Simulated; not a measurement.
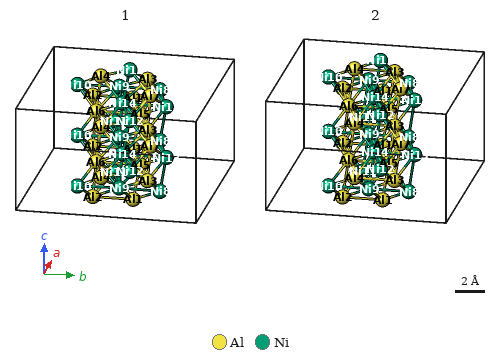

Two geometries of a wire of composition AlNi, drawn at one scale. One is the start of a relaxation, the other its converged end. A ball-and-stick model of the 2 repeat of the cell, with the vacuum cut short, seen from a free direction.

Method: DFT PBE, scalar-relativistic, plane waves, PAW. Set-up: plane-wave cutoff 420 eV; k-point mesh 1 × 1 × 13; occupations gaussian; smearing width 0.05 eV; no spin polarisation; cell relaxed at fixed a, b, alpha, beta, gamma; force threshold 0.02 eV/Å; at most 45 steps.

Question: Which of the two is the end point?

Answer: Structure 1 is the relaxed one. Case: wire along [1 1 0], 14 atoms a period. The energy falls by 1.175 eV per cell of the calculation in 4 accepted moves (7 points after the start). Largest force component: 1.3 eV/Å at the start, 0.0069 eV/Å at the end. The line search rejected the trial steps at points 3, 5 of the run, counted from 0. At 1 point the geometry stayed and the basis and grid were re-selected for the new cell (energy shift of 4.3 meV per cell of the calculation at most each time). Ni12 moves most relative to the centre of the atoms: 0.39 Å. Largest moves by element: Ni 0.39 Å, Al 0.25 Å. Along the periodic axis the drawn cell goes c 8.183 → 7.625 Å (−6.8 %). Among the contacts that change: Al3–Al4 2.893 → 3.361 Å, Ni12–Ni14 2.893 → 2.563 Å, Ni13–Ni14 2.893 → 3.186 Å, Al5–Al6 2.893 → 3.184 Å. Among the angles between lasting bonds that change: Al3–Ni12–Al4 70.5° → 90.8°, Al4–Ni12–Al7 109.5° → 119.7°, Al7–Ni12–Ni14 125.3° → 133.9°.

Limits of the set-up: an element that often carries a moment was run without spin polarisation.

Timing: the PBE cell relaxation behind this (14 atoms in its input) needed 1.9 min on 4 threads of Intel Xeon 6975P-C (Granite Rapids), with a peak memory of 2.1 GiB. Command: `dft run input.yaml --threads 4 --pin off --max-ram 11264MiB --backend cpu --events-out ev --progress --plain --runs-dir out`. The host was shared, and the program was a development build.
